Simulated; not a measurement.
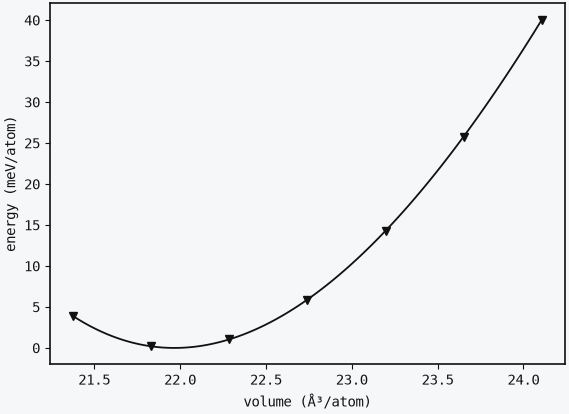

The figure shows the energy against volume for GaAs, space group P6_3mc (No. 186).

Cell as given: a = 3.994 Å, b = 3.994 Å, c = 6.586 Å, α = 90.00°, β = 90.00°, γ = 120.00°; 4 atoms.

How it was computed, with an electronic-structure code: plane-wave DFT, no spin polarisation; energies at scaled volumes of the given cell, shape and fractions fixed, counted from the fit's minimum, third-order Birch-Murnaghan fit. Level: LDA.

k mesh 8×8×4; occupations Fermi–Dirac; smearing width 0.05 eV; potentials built-in PAW; wave cutoff 420 eV; density cutoff 1680 eV.

This calculation gives: equilibrium volume 21.97 Å³/atom and bulk modulus 74.3 GPa.

Now the level changes from LDA to r2SCAN. The second calculation uses wave cutoff 500.0 eV. What happens?

The equilibrium volume rises from 21.97 to 22.75 Å³/atom (+3.6 %) and the bulk modulus falls from 74.3 to 72.2 GPa (−2.8 %).

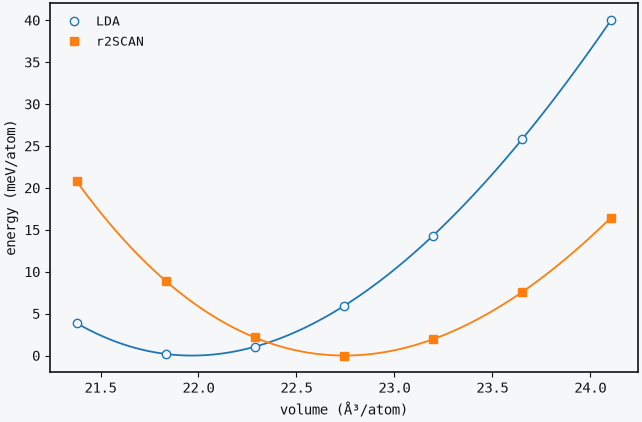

The two results together.

For both, limits of the calculation: the atomic fractions, and in a volume scan the shape, are frozen while scaling, which makes layered, chain and framework solids too stiff.

V0 and the bulk modulus come from third-order Birch–Murnaghan fits.

Wall times with 4 atoms in the input: LDA single point (7 runs), 4 to 5.4 s each; r2SCAN single point (7 runs), 10 to 13 s each; LDA equation of state, 32 s; r2SCAN equation of state, 87 s. They ran on one thread of Intel Xeon at 2.3 GHz. The times give a sense of scale, and aren't a controlled comparison. The hosts were shared, and the program was a development build.
